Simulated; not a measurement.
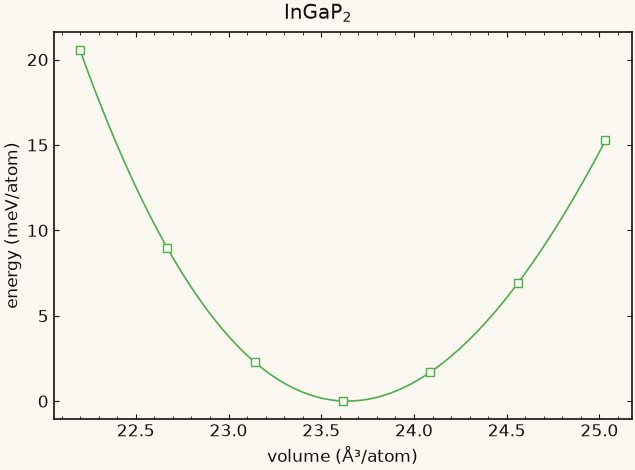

The plot gives the computed energy against volume for InGaP₂, space group R3m (No. 160).

The given structure:
```
CELL_PARAMETERS angstrom
2.02737 1.17050 6.63434
-2.02737 1.17050 6.63434
0.00000 -2.34101 6.63434
ATOMIC_POSITIONS crystal
In 0.49975 0.49975 0.49975
Ga 0.99978 0.99978 0.99978
P 0.37004 0.37004 0.37004
P 0.88043 0.88043 0.88043
```

How it was computed, with an electronic-structure code: all-electron LAPW DFT, no spin polarisation; energies at scaled volumes of the given cell, shape and fractions fixed, counted from the fit's minimum, third-order Birch-Murnaghan fit. Level: PBE.

- k mesh: 8×8×8
- occupations: Fermi–Dirac
- smearing width: 0.05 eV
- potentials: all electron LAPW, scalar relativistic
- program settings: basis error eV/atom 0.001

From this curve and the settings, what does the calculation give for the pressure at the same points?

The pressure falls from 4.85 GPa at volume 22.20 Å³/atom to −3.32 GPa at 25.03 Å³/atom, and changes sign near 23.65 Å³/atom.

```tsv
volume (Å³/atom)	pressure (GPa)
22.20	4.85
22.67	3.08
23.14	1.49
23.62	0.08
24.09	-1.19
24.56	-2.32
25.03	-3.32
```

Keep in mind: shape and atomic fractions are frozen while scaling, which makes layered, chain and framework solids too stiff.

Timing: the PBE equation of state behind this (4 atoms in its input) took 7.8 min of wall time on 2 threads of Arm Neoverse V1. The host was shared with other jobs. The program was a development build.
